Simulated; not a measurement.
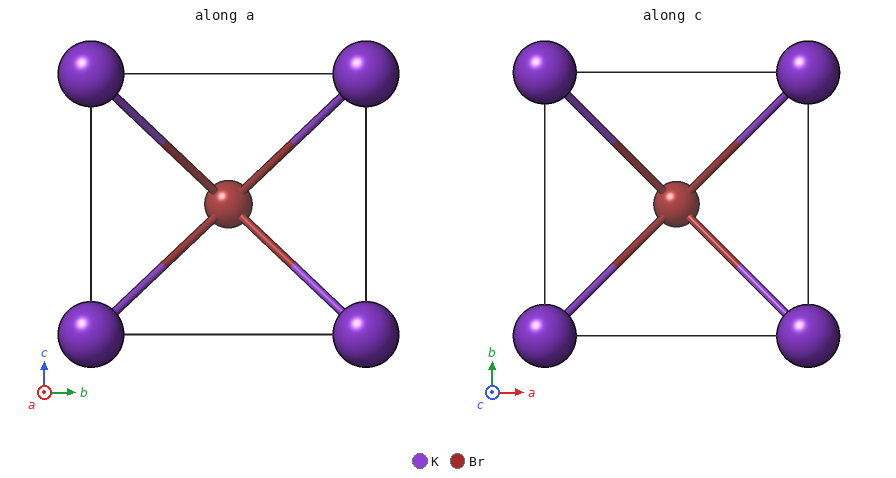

Drawn in the ball-and-stick manner and seen along the a axis and along the c axis. Thin lines show the simulation cell, with boundary atoms drawn in all their periodic places.

The program read this input:
```yaml
crystal:
  lattice:
    - [3.975869065, 0.0, 0.0]
    - [0.0, 3.975869065, 0.0]
    - [0.0, 0.0, 3.7679311129]
  atoms:
    - { symbol: K, position: [0.0, 0.0, 0.0] }
    - { symbol: Br, position: [0.5, 0.5, 0.5] }
kpoints:
  mp_grid: { grid: [6, 6, 6] }
  band_path:
    path: [[0.0, 0.0, 0.0], [0.0, 0.5, 0.0], [0.5, 0.5, 0.0], [0.5, 0.5, 0.5]]
    npoints: 1
hamiltonian:
  xc: r2scan
scf:
  occupations: { method: fixed }
  n_extra_bands: 4
output:
  forces: true
  stress: true
  eigenvalues: true
```
Run as:
```sh
dft run input.yaml --threads 4 --pin off --max-ram 3686MiB --backend cpu --events-out ev --progress --plain --runs-dir out
```

The calculation used an electronic-structure code, DFT, r2SCAN, plane waves, PAW, with 500 eV cutoff, Brillouin-zone sampling on a 6×6×6 mesh, no spin polarisation.

Q: How large a gap does the method give, if there is one?

A: An insulator at this level, with a gap of 4.72 eV, indirect; the smallest direct gap is 4.97 eV.

Q: What pressure does the calculation give for this cell?

A: The computed pressure is 1.2 GPa (compressed: it would expand). The stress isn't hydrostatic: its largest component is 2.8 GPa in size.

Its origin is a structure listed in the Materials Project. The cell was then strained or its atoms displaced on purpose. A calculation with the program used it as input.

Timing: the r2SCAN single point behind this (2 atoms in its input) took 3 s of wall time on 4 threads of Arm Neoverse N1, with a peak memory of 0.44 GiB. The host was shared, and the program was a development build.
